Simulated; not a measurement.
# Two runs on Rh

System: Rh (I4/mmm, 1 atom in the cell).
Method of run A: DFT, PBE, plane waves, PAW, Ueff = 6 eV on Rh d, no spin polarisation.

The structure derives from an entry of the Crystallography Open Database. Text and figures count atoms from 1; the logs count them from 0 in places.

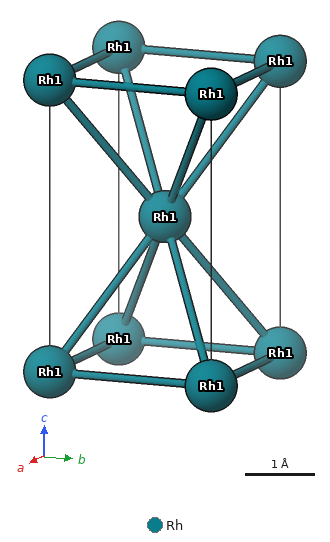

The structure as given in the input (ball-and-stick view of the cell 2 times as large as that of the calculation, set on its symmetry axes, seen slightly off an axis; atoms are numbered from 1 in the order of the input). Near neighbours in the crystal (not all of them lie inside the picture): Rh has 12 Rh at 2.55 to 2.81 Å.

Input, run A:
```yaml
crystal:
  lattice:
    - [0.0, 1.8020514463, 2.1624617355]
    - [1.8020514463, 0.0, 2.1624617355]
    - [1.8020514463, 1.8020514463, 0.0]
  atoms:
    - { symbol: Rh, position: [0.0, 0.0, 0.0] }
basis:
  ecutwfc: 420
kpoints:
  mp_grid: { grid: [30, 30, 30] }
hamiltonian:
  xc: pbe
  hubbard: { sites: [{ species: Rh, l: d, u_eff: 6.0 }], double_counting: fll }
scf:
  occupations: { method: gaussian, width: 0.15 }
output:
  forces: true
  eigenvalues: true
  stress: true
```

Launched with:
```bash
dft run input.yaml --threads 1 --pin off --max-ram 2560MiB --backend cpu --events-out ev --progress --plain --runs-dir out
```

Hardware: 1 thread of Arm Neoverse V1, 24 GiB of memory available, shared host.

Output, shortened to warnings, some set-up lines, iterations and results (run A):
```
Basis set: ecut = 420 eV, 291 PW (Γ), exchange–correlation on 40×40×36 points (8 copies of the dense FFT grid, shifted against one another)
Symmetry: 16 space group operations
k-points: 1992 of 27000
Initial density: superposition of atomic densities (chi_scale 0.1, normalization cell)
[...]
SCF iter   1: F=—  HF=-6398.491006 eV  |F-HF|=—  |Δ(HF+E_count)|=         —  Δρ=7.61e-2  dr2=7.32e-1  ethr=3.10e-3  ⟨swp⟩=4.7  Hψ=139175  notcnv=0
SCF iter   2: F=—  HF=-6398.337091 eV  |F-HF|=—  |Δ(HF+E_count)|=   1.54e-1  Δρ=3.45e-2  dr2=7.14e-2  ethr=3.10e-3  ⟨swp⟩=2.8  Hψ=64823  notcnv=0  defer=219
SCF iter   3: F=—  HF=-6398.339012 eV  |F-HF|=—  |Δ(HF+E_count)|=   1.92e-3  Δρ=1.95e-2  dr2=8.09e-3  ethr=4.20e-4  ⟨swp⟩=2.4  Hψ=46651  notcnv=0  defer=218
SCF iter   4: F=—  HF=-6398.382927 eV  |F-HF|=—  |Δ(HF+E_count)|=   4.39e-2  Δρ=8.07e-3  dr2=1.45e-3  ethr=4.76e-5  ⟨swp⟩=2.1  Hψ=42201  notcnv=0  defer=218
SCF iter   5: F=—  HF=-6398.389797 eV  |F-HF|=—  |Δ(HF+E_count)|=   6.87e-3  Δρ=1.32e-3  dr2=1.60e-4  ethr=8.53e-6  ⟨swp⟩=2.6  Hψ=58451  notcnv=0  defer=209
SCF iter   6: F=—  HF=-6398.389804 eV  |F-HF|=—  |Δ(HF+E_count)|=   6.70e-6  Δρ=5.11e-4  dr2=7.56e-6  ethr=9.44e-7  ⟨swp⟩=2.1  Hψ=34831  notcnv=0  defer=209
SCF iter   7: F=—  HF=-6398.389827 eV  |F-HF|=—  |Δ(HF+E_count)|=   2.28e-5  Δρ=2.44e-4  dr2=2.03e-6  ethr=4.45e-8  ⟨swp⟩=2.0  Hψ=42682  notcnv=0  defer=209
SCF iter   8: F=—  HF=-6398.389828 eV  |F-HF|=—  |Δ(HF+E_count)|=   1.67e-6  Δρ=4.62e-5  dr2=6.78e-8  ethr=5.88e-10  ⟨swp⟩=3.5  Hψ=106799  notcnv=0
SCF iter   9: F=-6398.389829 eV  HF=-6398.389829 eV  |F-HF|=1.95e-10  |Δ(HF+E_count)|=   1.87e-7  Δρ=5.12e-6  dr2=1.03e-9  ethr=3.99e-10  ⟨swp⟩=4.5  Hψ=90023  notcnv=0
SCF 1 converged in 9 iterations: F = -6398.389829 eV  dr2 = 1.03e-9
SCF converged after 9 iterations
Free energy (F): -6398.389829 eV
Harris-Foulkes:  -6398.389829 eV  (|F-HF|=1.95e-10)
Internal energy: -6398.376819 eV  (E = F + TS)
E sigma→0 (E₀):  -6398.383324 eV
Entropy (-TS):   -0.013010 eV (-13.010 meV/atom)
Fermi energy:    20.276444 eV
--- Per-component energies (eV) ---
  E_band       = -103.312388
  E_kinetic    = 576.766742
  E_local      = -1608.617623  (includes V_loc(G=0)·N_el)
  E_nonlocal   = 358.161560
  E_hartree    = 569.883504
  E_xc         = -221.972808
  E_vxc        = -278.643002  (∫ρ·V_xc dr)
  E_hubbard    = 4.012346  (on-site DFT+U / exact-exchange correction)
  E_vhub       = -16.897369  (the Hubbard potential's part of the band-sum identity)
  E_paw        = -3588.726332  (= ΣΔE_a)
  E_vpaw       = -273.850256  (= ΣTr[D̂ρ^β])
  E_aug_tail   = 0.000924  (compensation charges beyond the density's cutoff)
  E_ewald      = -2487.885132
  E_smearing   = -0.013010  (= −TS)
  E_closure    = 0.000000  (closes the sum)
  Σ components = -6398.389829   (vs F -6398.389829, Δ=0.00e0)
--- Forces (eV/Å), atoms counted from 1 ---
  atom   1  Rh    -0.00000000     0.00000000    -0.00000000
  max |Σ_I F_I| component: 4.93e-32 eV/Å
--- Stress (GPa, compression-positive) ---
       20.517155       0.000000       0.000000
        0.000000      20.517155       0.000000
        0.000000       0.000000     -20.147952
  P = ⅓ Tr σ = 6.9621 GPa (69.621 kbar)
Occupation matrices written to [file]
```

For run B the input was changed thus:
```diff
-  hubbard: { sites: [{ species: Rh, l: d, u_eff: 6.0 }], double_counting: fll }
```

How does run B compare with run A?

The total energies belong to different models, so their difference says nothing on which is more stable or more accurate. The pressure goes from 6.96 to 5.86 GPa. The SCF takes 6 iterations against 9. On the same kind of shared host run B took about 0.48 times as long. The two runs start from different initial densities, which also moves the count.

Output, shortened to warnings, some set-up lines, iterations and results (run B):
```
Basis set: ecut = 420 eV, 291 PW (Γ), exchange–correlation on 40×40×36 points (8 copies of the dense FFT grid, shifted against one another)
Symmetry: 16 space group operations
k-points: 1992 of 27000
Initial density: superposition of atomic densities (neutral atoms: chi_scale 0, normalization atom), corrected by the library's trained network
[...]
SCF iter   1: F=—  HF=-6402.672004 eV  |F-HF|=—  |Δ(HF+E_count)|=         —  Δρ=5.84e-3  dr2=9.17e-4  ethr=1.77e-3  ⟨swp⟩=4.8  Hψ=141187  notcnv=0
SCF iter   2: F=—  HF=-6402.672034 eV  |F-HF|=—  |Δ(HF+E_count)|=   3.04e-5  Δρ=2.08e-3  dr2=8.34e-5  ethr=5.39e-6  ⟨swp⟩=2.0  Hψ=49834  notcnv=0
SCF iter   3: F=—  HF=-6402.672061 eV  |F-HF|=—  |Δ(HF+E_count)|=   2.68e-5  Δρ=6.32e-4  dr2=8.30e-6  ethr=4.90e-7  ⟨swp⟩=2.1  Hψ=39435  notcnv=0
SCF iter   4: F=—  HF=-6402.672067 eV  |F-HF|=—  |Δ(HF+E_count)|=   6.53e-6  Δρ=8.70e-5  dr2=6.78e-7  ethr=4.88e-8  ⟨swp⟩=2.2  Hψ=36979  notcnv=0
SCF iter   5: F=-6402.672067 eV  HF=-6402.672067 eV  |F-HF|=2.01e-8  |Δ(HF+E_count)|=   1.44e-7  Δρ=3.12e-5  dr2=3.97e-8  ethr=3.99e-9  ⟨swp⟩=2.7  Hψ=41704  notcnv=0
SCF iter   6: F=-6402.672067 eV  HF=-6402.672067 eV  |F-HF|=4.27e-10  |Δ(HF+E_count)|=   2.73e-8  Δρ=3.77e-6  dr2=4.39e-10  ethr=2.33e-10  ⟨swp⟩=2.3  Hψ=85109  notcnv=0
SCF 1 converged in 6 iterations: F = -6402.672067 eV  dr2 = 4.39e-10
SCF converged after 6 iterations
Free energy (F): -6402.672067 eV
Harris-Foulkes:  -6402.672067 eV  (|F-HF|=4.27e-10)
Internal energy: -6402.652409 eV  (E = F + TS)
E sigma→0 (E₀):  -6402.662238 eV
Entropy (-TS):   -0.019658 eV (-19.658 meV/atom)
Fermi energy:    21.774938 eV
--- Per-component energies (eV) ---
  E_band       = -93.449145
  E_kinetic    = 573.544103
  E_local      = -1596.813062  (includes V_loc(G=0)·N_el)
  E_nonlocal   = 355.219632
  E_hartree    = 562.260358
  E_xc         = -221.817622
  E_vxc        = -278.458382  (∫ρ·V_xc dr)
  E_paw        = -3587.161599  (= ΣΔE_a)
  E_vpaw       = -271.462584  (= ΣTr[D̂ρ^β])
  E_aug_tail   = 0.000912  (compensation charges beyond the density's cutoff)
  E_ewald      = -2487.885132
  E_smearing   = -0.019658  (= −TS)
  E_closure    = 0.000000  (closes the sum)
  Σ components = -6402.672067   (vs F -6402.672067, Δ=0.00e0)
--- Forces (eV/Å), atoms counted from 1 ---
  atom   1  Rh     0.00000000     0.00000000     0.00000000
  max |Σ_I F_I| component: 2.47e-32 eV/Å
--- Stress (GPa, compression-positive) ---
       18.816190       0.000000       0.000000
        0.000000      18.816190       0.000000
        0.000000       0.000000     -20.050977
  P = ⅓ Tr σ = 5.8605 GPa (58.605 kbar)
```

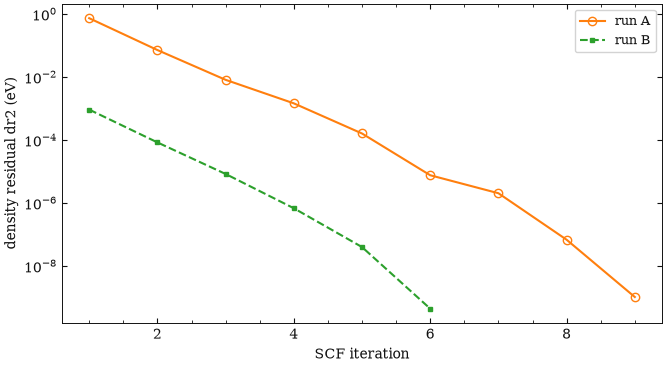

Convergence of the two runs: density residual dr2 against the SCF iteration. Run A takes 9 iterations in all, and run B takes 6.

The two runs side by side:

| quantity | run A | run B |
| --- | --- | --- |
| outcome | converged | converged |
| free energy per atom (eV) | −6398.3898 | −6402.6721 |
| energy per atom, smearing taken to zero (eV) | −6398.3833 | −6402.6622 |
| gap on the mesh (eV) | 0.00 | 0.00 |
| pressure (GPa) | 6.96 | 5.86 |
| largest force (eV/Å) | 0.000 | 0.000 |
| SCF iterations | 9 | 6 |
| irreducible k-points | 1992 | 1992 |
| plane waves at Γ | 291 | 291 |
| wall time (shared host) | 45 s | 22 s |
